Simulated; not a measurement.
# TaN: geometry relaxation (part 1 of 4)

- system: TaN (slab, 40 atoms in the cell)
- method: DFT PBEsol, scalar-relativistic, plane waves, PAW, no spin polarisation

The structure derives from an entry of the Crystallography Open Database. The input holds or restrains some coordinates. It belongs to a series of runs on one base structure; here: stripe over 1 of 3 cells, two steps.

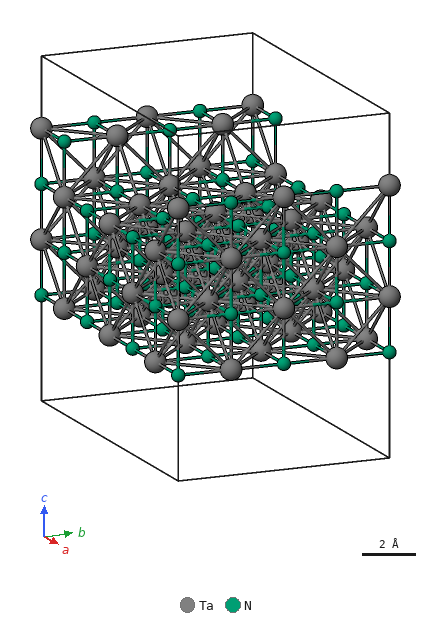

Figure 1. The input geometry (ball-and-stick view of the 1 × 2 repeat of the cell, with the vacuum cut short, seen slightly off an axis). An atom can appear more than once, as a periodic image.

## Input file
```yaml
crystal:
  lattice:
    - [13.1270682281, 0.0, 0.0]
    - [0.0, 4.3756894094, 0.0]
    - [0.0, 0.0, 18.5635341141]
  atoms:
    - { symbol: Ta, position: [0.1666666667, 0.0, 0.0808035793] }
    - { symbol: "N", position: [0.0, 0.0, 0.0808035793] }
    - { symbol: Ta, position: [0.1666666667, 0.5, 0.1986607012] }
    - { symbol: "N", position: [0.0, 0.5, 0.1986607012] }
    - { symbol: Ta, position: [0.0, 0.0, 0.1986607012] }
    - { symbol: "N", position: [0.1666666667, 0.0, 0.1986607012] }
    - { symbol: Ta, position: [0.0, 0.5, 0.0808035793] }
    - { symbol: "N", position: [0.1666666667, 0.5, 0.0808035793] }
    - { symbol: Ta, position: [0.5, 0.0, 0.0808035793] }
    - { symbol: "N", position: [0.3333333333, 0.0, 0.0808035793] }
    - { symbol: Ta, position: [0.5, 0.5, 0.1986607012] }
    - { symbol: "N", position: [0.3333333333, 0.5, 0.1986607012] }
    - { symbol: Ta, position: [0.3333333333, 0.0, 0.1986607012] }
    - { symbol: "N", position: [0.5, 0.0, 0.1986607012] }
    - { symbol: Ta, position: [0.3333333333, 0.5, 0.0808035793] }
    - { symbol: "N", position: [0.5, 0.5, 0.0808035793] }
    - { symbol: Ta, position: [0.8333333333, 0.0, 0.0808035793] }
    - { symbol: "N", position: [0.6666666667, 0.0, 0.0808035793] }
    - { symbol: Ta, position: [0.8333333333, 0.5, 0.1986607012] }
    - { symbol: "N", position: [0.6666666667, 0.5, 0.1986607012] }
    - { symbol: Ta, position: [0.6666666667, 0.0, 0.1986607012] }
    - { symbol: "N", position: [0.8333333333, 0.0, 0.1986607012] }
    - { symbol: Ta, position: [0.6666666667, 0.5, 0.0808035793] }
    - { symbol: "N", position: [0.8333333333, 0.5, 0.0808035793] }
    - { symbol: Ta, position: [0.1666666667, 0.0, 0.3165178232] }
    - { symbol: "N", position: [0.0, 0.0, 0.3165178232] }
    - { symbol: Ta, position: [0.0, 0.5, 0.3165178232] }
    - { symbol: "N", position: [0.1666666667, 0.5, 0.3165178232] }
    - { symbol: Ta, position: [0.5, 0.0, 0.3165178232] }
    - { symbol: "N", position: [0.3333333333, 0.0, 0.3165178232] }
    - { symbol: Ta, position: [0.3333333333, 0.5, 0.3165178232] }
    - { symbol: "N", position: [0.5, 0.5, 0.3165178232] }
    - { symbol: Ta, position: [0.8333333333, 0.0, 0.3165178232] }
    - { symbol: "N", position: [0.6666666667, 0.0, 0.3165178232] }
    - { symbol: Ta, position: [0.6666666667, 0.5, 0.3165178232] }
    - { symbol: "N", position: [0.8333333333, 0.5, 0.3165178232] }
    - { symbol: Ta, position: [0.1666666667, 0.5, 0.4343749452] }
    - { symbol: "N", position: [0.0, 0.5, 0.4343749452] }
    - { symbol: Ta, position: [0.0, 0.0, 0.4343749452] }
    - { symbol: "N", position: [0.1666666667, 0.0, 0.4343749452] }
basis:
  ecutwfc: 420
kpoints:
  mp_grid: { grid: [3, 8, 1] }
hamiltonian:
  xc: pbesol
scf:
  occupations: { method: gaussian, width: 0.1 }
output:
  forces: true
  eigenvalues: true
  populations: true
  write_density: true
  write_potential: true
  elf: true
  volumetric_format: npy
relax:
  adjacent_minimum: "off"
  f_tol: 0.02
  max_steps: 45
  constraints: [{ sites: [0, 1, 6, 7, 8, 9, 14, 15, 16, 17, 22, 23] }]
efield:
  axis: 3
  dipole_correction: true
  ramp_width: 0.04
```

Run as:
```bash
dft run input.yaml --threads 4 --pin off --max-ram 11264MiB --backend cpu --events-out ev --progress --plain --runs-dir out
```

## The program's output
```
Engine: dft, x86_64-unknown-linux-gnu
Pseudopotentials: kind: paw
Pseudopotential: Ta, paw, valence charge 13, recommended cutoff 420 eV (normal), Ta.paw
Pseudopotential: N, paw, valence charge 5, recommended cutoff 420 eV (normal), N.paw
Functional definition: PBEsol
  exchange = pbesol_x
  correlation = pbesol_c
Crystal: 40 atoms, lattice volume = 1066.289 Å³
Basis set: ecut = 420 eV, 20751 PW (Γ), exchange–correlation on 180×60×250 points (8 copies of the dense FFT grid, shifted against one another)
Bands: 220, of which v1, the nominal top of the filled ones, is band 180 counted from 1 (179 counted from 0)
Symmetry: 4 space group operations
Space group: Pma2 (ITA 28), of the structure as read, at distance tolerance 1.0e-4 Å
k-points: 10 of 24
Non-local potential: Ta, projectors of the file, l = 0: 3, l = 1: 2, l = 2: 2, l = 3: 1
Non-local potential: N, projectors of the file, l = 0: 2, l = 1: 2, l = 2: 1
PAW form: soft (Blöchl's): semilocal exchange-correlation on the pseudo side does not see the compensation charge
PAW frozen core: Ta, regenerated for the run's functional, and the local potential with it (the file was generated under x = pbe(κ = 0.804, μ = 0.2195149727645171), c = pbe(β = 0.06672455060314922))
PAW frozen core: N, regenerated for the run's functional, and the local potential with it (the file was generated under x = pbe(κ = 0.804, μ = 0.2195149727645171), c = pbe(β = 0.06672455060314922))
PAW one-centre angular grid: Ta, 590 points (default); XC on 64 Gauss nodes
PAW one-centre angular grid: N, 110 points (default); XC on 64 Gauss nodes
Initial density: superposition of atomic densities (neutral atoms: chi_scale 0, normalization atom), corrected by the library's trained network
Initial wavefunctions: pseudopotential atomic-orbital guess
Functional: x = pbesol(κ = 0.804, μ = 0.12345679012345678), c = pbesol(β = 0.046)
SCF iter   1: F=—  HF=-203726.203872 eV  |F-HF|=—  |Δ(HF+E_count)|=         —  Δρ=1.24e-2  dr2=4.35e0  ethr=1.77e-3  p=0.027 e·Å  D=4.61e-3 V/Å  ΔV_dip=-0.09 eV  dr2_dipole=8.47e-1  V_vac-E_F(+/−)=3.70/3.79 eV  ⟨swp⟩=9.0  Hψ=11348  notcnv=0
efield: sawtooth ramp at fractional position 0.7376 (placed from the atoms, in the widest stretch of the axis that holds none; the zero of the levels goes with the place), width 0.0400; the density the first Hamiltonian is built on has a dipole p = 0.027 e·Å; the dipole correction subtracts the counter field D = 4.61e-3 V/Å, which shifts the + side's vacuum level by -0.09 eV against the − side's; the planar-averaged density in the ramp window peaks in size at 4.2e-5 e/Å³
preconditioner: auto → LDOS  [metal: Δε(μ)=0.013 eV  Ē_g=8.667 eV  σ=0.100 eV  W_gap=0.07  n_scr=230 (ndim 8)  ℏωp=16.1 eV  f_vac=0.507  D(μ)=24.06/eV (n_scr^D=152)  β→1.0]
SCF iter   2: F=—  HF=-203725.824135 eV  |F-HF|=—  |Δ(HF+E_count)|=   3.80e-1  Δρ=7.71e-3  dr2=5.66e-1  ethr=1.21e-3  p=0.002 e·Å  D=3.95e-4 V/Å  ΔV_dip=-0.01 eV  dr2_dipole=2.08e-2  V_vac-E_F(+/−)=3.71/3.72 eV  ⟨swp⟩=2.2  Hψ=3600  notcnv=0  defer=275
SCF iter   3: F=—  HF=-203725.713369 eV  |F-HF|=—  |Δ(HF+E_count)|=   1.11e-1  Δρ=1.69e-3  dr2=4.03e-2  ethr=1.57e-4  p=0.012 e·Å  D=1.98e-3 V/Å  ΔV_dip=-0.04 eV  dr2_dipole=2.02e-3  V_vac-E_F(+/−)=3.70/3.74 eV  ⟨swp⟩=2.5  Hψ=3182  notcnv=0  defer=275
SCF iter   4: F=—  HF=-203725.706634 eV  |F-HF|=—  |Δ(HF+E_count)|=   6.73e-3  Δρ=2.86e-4  dr2=1.57e-3  ethr=1.12e-5  p=0.012 e·Å  D=2.09e-3 V/Å  ΔV_dip=-0.04 eV  dr2_dipole=7.05e-5  V_vac-E_F(+/−)=3.69/3.73 eV  ⟨swp⟩=2.8  Hψ=3514  notcnv=0  defer=275
SCF iter   5: F=—  HF=-203725.707710 eV  |F-HF|=—  |Δ(HF+E_count)|=   1.08e-3  Δρ=8.89e-5  dr2=1.67e-4  ethr=4.36e-7  p=0.014 e·Å  D=2.39e-3 V/Å  ΔV_dip=-0.04 eV  dr2_dipole=1.06e-5  V_vac-E_F(+/−)=3.69/3.73 eV  ⟨swp⟩=2.2  Hψ=3403  notcnv=0  defer=268
SCF iter   6: F=—  HF=-203725.707769 eV  |F-HF|=—  |Δ(HF+E_count)|=   5.91e-5  Δρ=3.66e-5  dr2=2.92e-5  ethr=4.64e-8  p=0.016 e·Å  D=2.70e-3 V/Å  ΔV_dip=-0.05 eV  dr2_dipole=6.31e-7  V_vac-E_F(+/−)=3.68/3.73 eV  ⟨swp⟩=3.0  Hψ=3249  notcnv=0  defer=268
iter 7 did not close the SCF: its close was put off until two iterations running show no level that it waits for move by more than its bar (scf_convergence_deferred on its scf_iter line)
SCF iter   7: F=-203725.707773 eV  HF=-203725.707775 eV  |F-HF|=2.03e-6  |Δ(HF+E_count)|=   5.49e-6  Δρ=1.35e-5  dr2=4.46e-6  ethr=2.78e-9  p=0.016 e·Å  D=2.79e-3 V/Å  ΔV_dip=-0.05 eV  dr2_dipole=8.51e-9  V_vac-E_F(+/−)=3.68/3.73 eV  ⟨swp⟩=27.9  Hψ=27665  notcnv=0
SCF iter   8: F=-203725.707775 eV  HF=-203725.707775 eV  |F-HF|=1.72e-7  |Δ(HF+E_count)|=   6.27e-7  Δρ=3.86e-6  dr2=4.12e-7  ethr=1.24e-9  p=0.017 e·Å  D=2.85e-3 V/Å  ΔV_dip=-0.05 eV  dr2_dipole=2.53e-8  V_vac-E_F(+/−)=3.68/3.73 eV  ⟨swp⟩=13.1  Hψ=20622  notcnv=0
WARN: efield: at this solve's end the planar-averaged density reaches 4.56e-5 e/Å³ inside the ramp window [0.6837, 0.8315] (bound 1e-5 e/Å³); the window's nearer edge stands 4.63 Å from this solve's nearest atom along the axis. Its work functions, free energy, forces, stress, dipole, levels and responses can be off, and this figure does not tell by how much. A short vacuum, a low `basis.ecutwfc` or `basis.ecutrho_ratio` and negative occupations (`scf.occupations.method`) can put density there. See the manual's quickstart, § The vacuum guard
SCF 1 converged in 8 iterations: F = -203725.707775 eV  dr2 = 4.12e-7
  greatest PAW one-centre occupation: 1.000 electrons in one spin orbital (limit 2), on the Ta atom at site 18 (counted from 0), in its partial waves of l = 0
relax step   1: F+E_penalty+E_count = -203725.70777530 eV  Δ(F+E_penalty+E_count) = +0.000e0 eV  max|allowed force component| = 3.011e0 eV/Å  Δτ_max = 0.0000 Å  (8 SCF iters, dr2 threshold 1.00e-5 eV, accepted)
Initial density: handed on by an earlier stage of this run
Initial wavefunctions: those handed on with the density
iter 1 solved again at ethr=6.20e-4 eV; its pass at ethr=3.10e-3 eV (dr2=2.23e0 eV) is discarded
SCF iter   1: F=—  HF=-203727.435644 eV  |F-HF|=—  |Δ(HF+E_count)|=         —  Δρ=7.86e-3  dr2=2.82e0  ethr=6.20e-4  p=0.017 e·Å  D=2.85e-3 V/Å  ΔV_dip=-0.05 eV  dr2_dipole=8.52e-1  V_vac-E_F(+/−)=3.74/3.79 eV  ⟨swp⟩=2.0  Hψ=7648  notcnv=0  defer=277
efield: sawtooth ramp at fractional position 0.7376 (handed on by an earlier solve), width 0.0400; the density the first Hamiltonian is built on has a dipole p = 0.017 e·Å; the dipole correction subtracts the counter field D = 2.85e-3 V/Å, which shifts the + side's vacuum level by -0.05 eV against the − side's; the planar-averaged density in the ramp window peaks in size at 4.5e-5 e/Å³
eigensolver tolerance schedule calibrated: the retry pair's looser diagonalisation under-reported the residual by θ = 0.21 (0.30/decade); ethr = c·dr2/N_el runs at the constant in force after the calibration composes with the one it found (an armed cap, an earlier calibration), c = 1.1e-2
preconditioner: auto → LDOS  [metal: Δε(μ)=0.014 eV  Ē_g=8.852 eV  σ=0.100 eV  W_gap=0.08  n_scr=230 (ndim 8)  ℏωp=16.1 eV  f_vac=0.510  D(μ)=23.47/eV (n_scr^D=144)  β→1.0]
SCF iter   2: F=—  HF=-203727.296834 eV  |F-HF|=—  |Δ(HF+E_count)|=   1.39e-1  Δρ=3.28e-3  dr2=1.93e-1  ethr=8.85e-5  p=0.041 e·Å  D=6.88e-3 V/Å  ΔV_dip=-0.13 eV  dr2_dipole=1.83e-3  V_vac-E_F(+/−)=3.64/3.77 eV  ⟨swp⟩=3.4  Hψ=4757  notcnv=0  defer=277
SCF iter   3: F=—  HF=-203727.261890 eV  |F-HF|=—  |Δ(HF+E_count)|=   3.49e-2  Δρ=1.56e-3  dr2=1.19e-1  ethr=6.07e-6  p=0.031 e·Å  D=5.34e-3 V/Å  ΔV_dip=-0.10 eV  dr2_dipole=2.22e-2  V_vac-E_F(+/−)=3.68/3.77 eV  ⟨swp⟩=3.9  Hψ=5354  notcnv=0  defer=281
SCF iter   4: F=—  HF=-203727.252546 eV  |F-HF|=—  |Δ(HF+E_count)|=   9.34e-3  Δρ=7.58e-4  dr2=3.29e-2  ethr=3.74e-6  p=0.034 e·Å  D=5.77e-3 V/Å  ΔV_dip=-0.11 eV  dr2_dipole=8.17e-3  V_vac-E_F(+/−)=3.67/3.77 eV  ⟨swp⟩=2.7  Hψ=3534  notcnv=0  defer=281
SCF iter   5: F=—  HF=-203727.252384 eV  |F-HF|=—  |Δ(HF+E_count)|=   1.61e-4  Δρ=2.20e-4  dr2=2.52e-3  ethr=1.03e-6  p=0.037 e·Å  D=6.20e-3 V/Å  ΔV_dip=-0.12 eV  dr2_dipole=4.48e-4  V_vac-E_F(+/−)=3.66/3.77 eV  ⟨swp⟩=3.0  Hψ=3781  notcnv=0  defer=281
SCF iter   6: F=—  HF=-203727.252256 eV  |F-HF|=—  |Δ(HF+E_count)|=   1.29e-4  Δρ=4.81e-5  dr2=6.62e-5  ethr=7.90e-8  p=0.037 e·Å  D=6.30e-3 V/Å  ΔV_dip=-0.12 eV  dr2_dipole=3.35e-6  V_vac-E_F(+/−)=3.66/3.77 eV  ⟨swp⟩=3.0  Hψ=4442  notcnv=0  defer=281
SCF iter   7: F=-203727.252259 eV  HF=-203727.252259 eV  |F-HF|=6.48e-7  |Δ(HF+E_count)|=   3.50e-6  Δρ=1.33e-5  dr2=2.76e-6  ethr=2.08e-9  p=0.037 e·Å  D=6.34e-3 V/Å  ΔV_dip=-0.12 eV  dr2_dipole=1.52e-8  V_vac-E_F(+/−)=3.66/3.77 eV  ⟨swp⟩=31.2  Hψ=29165  notcnv=0
WARN: efield: at this solve's end the planar-averaged density reaches 4.77e-5 e/Å³ inside the ramp window [0.6837, 0.8315] (bound 1e-5 e/Å³); the window's nearer edge stands 4.57 Å from this solve's nearest atom along the axis. Its work functions, free energy, forces, stress, dipole, levels and responses can be off, and this figure does not tell by how much. A short vacuum, a low `basis.ecutwfc` or `basis.ecutrho_ratio` and negative occupations (`scf.occupations.method`) can put density there. See the manual's quickstart, § The vacuum guard
SCF 2 converged in 7 iterations: F = -203727.252259 eV  dr2 = 2.76e-6
[... from here on the iterations of each SCF are left out, up to the last one ...]
relax step   2: F+E_penalty+E_count = -203727.25225870 eV  Δ(F+E_penalty+E_count) = -1.544e0 eV  max|allowed force component| = 1.062e0 eV/Å  Δτ_max = 0.1945 Å  (7 SCF iters, dr2 threshold 1.00e-4 eV, accepted)
[... from here on the SCF iterations and repeated set-up lines of each step are left out, up to the last step ...]
SCF 3 converged in 6 iterations: F = -203727.705211 eV  dr2 = 8.63e-6
relax step   3: F+E_penalty+E_count = -203727.70521127 eV  Δ(F+E_penalty+E_count) = -4.530e-1 eV  max|allowed force component| = 8.024e-1 eV/Å  Δτ_max = 0.0925 Å  (6 SCF iters, dr2 threshold 7.04e-5 eV, accepted)
SCF 4 converged in 6 iterations: F = -203728.037292 eV  dr2 = 2.79e-5
relax step   4: F+E_penalty+E_count = -203728.03729172 eV  Δ(F+E_penalty+E_count) = -3.321e-1 eV  max|allowed force component| = 5.102e-1 eV/Å  Δτ_max = 0.1702 Å  (6 SCF iters, dr2 threshold 8.00e-5 eV, accepted)
SCF 5 converged in 5 iterations: F = -203728.196138 eV  dr2 = 3.76e-5
relax step   5: F+E_penalty+E_count = -203728.19613768 eV  Δ(F+E_penalty+E_count) = -1.588e-1 eV  max|allowed force component| = 2.945e-1 eV/Å  Δτ_max = 0.0576 Å  (5 SCF iters, dr2 threshold 1.00e-4 eV, accepted)
SCF 6 converged in 6 iterations: F = -203728.257358 eV  dr2 = 1.03e-5
relax step   6: F+E_penalty+E_count = -203728.25735806 eV  Δ(F+E_penalty+E_count) = -6.122e-2 eV  max|allowed force component| = 6.556e-1 eV/Å  Δτ_max = 0.0783 Å  (6 SCF iters, dr2 threshold 2.89e-5 eV, accepted)
SCF 7 converged in 5 iterations: F = -203728.298959 eV  dr2 = 5.64e-6
relax step   7: F+E_penalty+E_count = -203728.29895919 eV  Δ(F+E_penalty+E_count) = -4.160e-2 eV  max|allowed force component| = 1.639e-1 eV/Å  Δτ_max = 0.0290 Å  (5 SCF iters, dr2 threshold 1.00e-4 eV, accepted)
SCF 8 converged in 6 iterations: F = -203728.304750 eV  dr2 = 3.76e-7
relax step   8: F+E_penalty+E_count = -203728.30474963 eV  Δ(F+E_penalty+E_count) = -5.790e-3 eV  max|allowed force component| = 4.670e-2 eV/Å  Δτ_max = 0.0113 Å  (6 SCF iters, dr2 threshold 1.68e-6 eV, accepted)
SCF iter   1: F=—  HF=-203728.306112 eV  |F-HF|=—  |Δ(HF+E_count)|=         —  Δρ=4.86e-4  dr2=4.53e-3  ethr=1.49e-5  p=0.024 e·Å  D=4.16e-3 V/Å  ΔV_dip=-0.08 eV  dr2_dipole=2.64e-6  V_vac-E_F(+/−)=3.61/3.68 eV  ⟨swp⟩=2.0  Hψ=3586  notcnv=0  defer=1
efield: sawtooth ramp at fractional position 0.7376 (handed on by an earlier solve), width 0.0400; the density the first Hamiltonian is built on has a dipole p = 0.024 e·Å; the dipole correction subtracts the counter field D = 4.16e-3 V/Å, which shifts the + side's vacuum level by -0.08 eV against the − side's; the planar-averaged density in the ramp window peaks in size at 5.0e-5 e/Å³
preconditioner: auto → LDOS  [metal: Δε(μ)=0.024 eV  Ē_g=8.860 eV  σ=0.100 eV  W_gap=0.13  n_scr=230 (ndim 8)  ℏωp=16.1 eV  f_vac=0.515  D(μ)=20.80/eV (n_scr^D=126)  β→1.0]
SCF iter   2: F=—  HF=-203728.305515 eV  |F-HF|=—  |Δ(HF+E_count)|=   5.97e-4  Δρ=2.51e-4  dr2=1.43e-3  ethr=1.26e-6  p=0.024 e·Å  D=3.99e-3 V/Å  ΔV_dip=-0.07 eV  dr2_dipole=4.63e-7  V_vac-E_F(+/−)=3.61/3.68 eV  ⟨swp⟩=2.4  Hψ=3550  notcnv=0  defer=1
SCF iter   3: F=—  HF=-203728.305272 eV  |F-HF|=—  |Δ(HF+E_count)|=   2.43e-4  Δρ=5.97e-5  dr2=8.24e-5  ethr=3.96e-7  p=0.024 e·Å  D=4.05e-3 V/Å  ΔV_dip=-0.08 eV  dr2_dipole=5.34e-7  V_vac-E_F(+/−)=3.61/3.68 eV  ⟨swp⟩=3.4  Hψ=4068  notcnv=0  defer=1
SCF iter   4: F=—  HF=-203728.305747 eV  |F-HF|=—  |Δ(HF+E_count)|=   4.74e-4  Δρ=1.60e-5  dr2=5.16e-6  ethr=2.29e-8  p=0.024 e·Å  D=4.03e-3 V/Å  ΔV_dip=-0.07 eV  dr2_dipole=8.30e-9  V_vac-E_F(+/−)=3.61/3.68 eV  ⟨swp⟩=2.4  Hψ=3488  notcnv=0  defer=1
SCF iter   5: F=—  HF=-203728.305746 eV  |F-HF|=—  |Δ(HF+E_count)|=   5.23e-7  Δρ=5.76e-6  dr2=4.68e-7  ethr=1.43e-9  p=0.024 e·Å  D=4.03e-3 V/Å  ΔV_dip=-0.07 eV  dr2_dipole=2.14e-8  V_vac-E_F(+/−)=3.61/3.68 eV  ⟨swp⟩=3.1  Hψ=3413  notcnv=0  defer=1
SCF iter   6: F=-203728.305746 eV  HF=-203728.305747 eV  |F-HF|=4.82e-8  |Δ(HF+E_count)|=   2.70e-7  Δρ=2.35e-6  dr2=9.97e-8  ethr=2.78e-11  p=0.024 e·Å  D=4.03e-3 V/Å  ΔV_dip=-0.07 eV  dr2_dipole=4.98e-9  V_vac-E_F(+/−)=3.61/3.68 eV  ⟨swp⟩=22.3  Hψ=21212  notcnv=0
WARN: efield: at this solve's end the planar-averaged density reaches 5.01e-5 e/Å³ inside the ramp window [0.6837, 0.8315] (bound 1e-5 e/Å³); the window's nearer edge stands 4.63 Å from this solve's nearest atom along the axis. Its work functions, free energy, forces, stress, dipole, levels and responses can be off, and this figure does not tell by how much. A short vacuum, a low `basis.ecutwfc` or `basis.ecutrho_ratio` and negative occupations (`scf.occupations.method`) can put density there. See the manual's quickstart, § The vacuum guard
SCF 9 converged in 6 iterations: F = -203728.305746 eV  dr2 = 9.97e-8
relax step   9: F+E_penalty+E_count = -203728.30574649 eV  Δ(F+E_penalty+E_count) = -9.969e-4 eV  max|allowed force component| = 1.272e-2 eV/Å  Δτ_max = 0.0071 Å  (6 SCF iters, accepted)
```

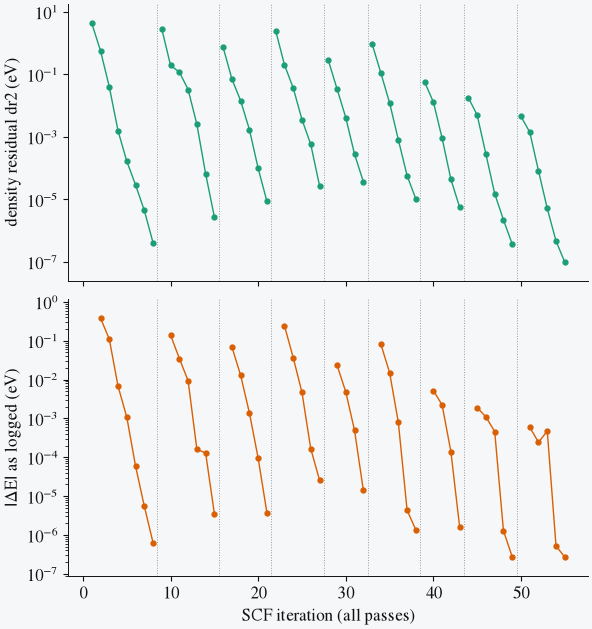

Figure 2. Convergence of the self-consistent field: density residual dr2 and size of the energy change against the SCF iteration. The dotted lines part the SCF passes of the relaxation: geometry steps, rejected trials and re-solves on a re-selected basis. The 9 passes take 5 to 8 iterations each, 55 in all.

Timing: a run of the PBEsol relaxation behind this (40 atoms in its input) needed 15 min on 4 threads of Intel Xeon Platinum 8259CL (Skylake/Cascade Lake), with a peak memory of 4.9 GiB. The host was shared, and the program was a development build.
